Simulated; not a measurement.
Consider Ti3Al.

Input

```
crystal:
  lattice:
    - [0.0, 3.231781, 3.231781]
    - [3.231781, 0.0, 3.231781]
    - [3.231781, 3.231781, 0.0]
  atoms:
    - { symbol: Ti, position: [0.75, 0.75, 0.75], spin: 0.31 }
    - { symbol: Ti, position: [0.25, 0.25, 0.25], spin: 0.31 }
    - { symbol: Ti, position: [0.0, 0.0, 0.0], spin: 1.16 }
    - { symbol: Al, position: [0.5, 0.5, 0.5] }
basis:
  ecutwfc: 520.0
kpoints:
  mp_grid: { grid: [12, 12, 12] }
hamiltonian:
  xc: pbe
  pseudopotentials: { kind: paw, paw: { folder: soft_1 } }
scf:
  occupations: { method: gaussian, width: 0.1 }
output:
  forces: true
  stress: true
  eigenvalues: true
  populations: true
  write_density: true
  write_potential: true
  elf: true
  volumetric_format: npy
magnetization:
  spin_polarized: true
relax:
  adjacent_minimum: "off"
  f_tol: 0.005
  max_steps: 80
  cell: { stress_tol: 0.05 }
```

Launched as:

```sh
dft run input.yaml --threads 4 --pin off --max-ram 8192MiB --backend cpu --events-out ev --progress --plain --runs-dir out
```

Below, planes, directions and counts refer to the conventional cell (a = 6.46 Å, b = 6.46 Å, c = 6.46 Å, α = 90.00°, β = 90.00°, γ = 90.00°).

The fields are those of the run's last geometry, not of the input's.

Space group Fm-3m; a cell that goes back to a database of computed crystals (as listed there, or changed since), not necessarily the ambient phase; the SCF solution may not be the lowest one; PAW files of the earlier set (soft_1); spin-polarised.

The calculation used an electronic-structure code, DFT PBE, scalar-relativistic, plane waves, PAW.

### What can the converged valence pseudo-density, electron localisation function and spin density tell about the bonding?

Ti–Ti (2.80 Å): the density is about 0.2 e/Å³ at the midpoint; the ELF is about 0.25 at the midpoint (no shared electron pair shows on this line).
Ti–Al (2.80 Å): the density is about 0.2 e/Å³ at the midpoint; the ELF is about 0.30 at the midpoint.
The largest spin moments sit on Ti: +1.0 μB (×4) in one cell of 16 atoms: parallel main moments, as the calculation's own cell holds one site of this kind. The cell of the calculation (4 atoms) carries 2.0 μB of net spin moment.

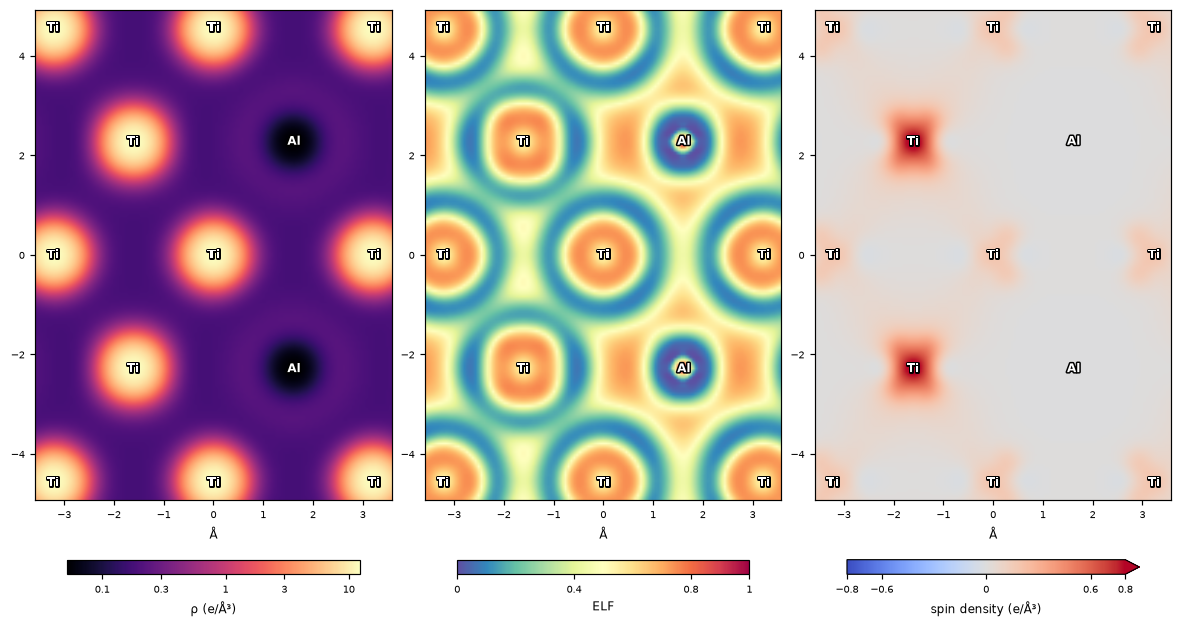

Computed valence pseudo-density, electron localisation function and spin density on the (101) plane of the conventional cell, in this order. 

In a PAW calculation such maps are meaningful between the atoms, not at the nuclei.

Cost: the PBE cell relaxation behind this (4 atoms in its input) needed 29 s on 4 threads of Arm Neoverse V1, with a peak memory of 0.6 GiB. The host was shared with other jobs. The program was a development build.
